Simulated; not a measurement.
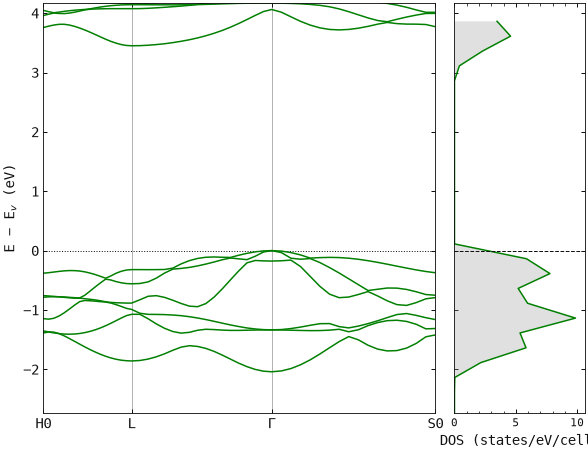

Band structure and density of states. Energies are counted from the top of the valence band.

### Which of these calculations gave it?
A. V$_{2}$CoO$_{6}$, space group C2, 18 atoms in the cell, a database entry, rescaled; PBE+U
B. RbLaS$_{2}$, space group R-3m (No. 166), 4 atoms in the cell; r2SCAN
C. Ti$_{3}$Ni, space group P4/mmm (No. 123), 4 atoms in the cell; PBE, no spin polarisation

B. A wide-gap semiconductor or insulator. The gap along this path is 3.45 eV and indirect, from the valence-band top at Γ to the conduction-band bottom at L; the smallest direct gap is 3.71 eV, between L and Γ. Points of the k mesh off the path narrow it to 3.03 eV. Two bands meet at the valence-band top at Γ: it is doubly degenerate (spin aside). The next level lies only 0.18 eV lower. The top valence band spans 0.5 eV and the lowest conduction band 0.6 eV.

Level of theory: DFT with r2SCAN, PAW plane waves, no spin polarisation, 7×7×4 k mesh, 500 eV cutoff, Gaussian smearing of 0.016 eV.

Cost: 3 timed runs behind this (inputs of 4 to 18 atoms) needed 24 s to 2 min of wall time each, on 1 to 4 threads (processor not recorded). The program was a development build.
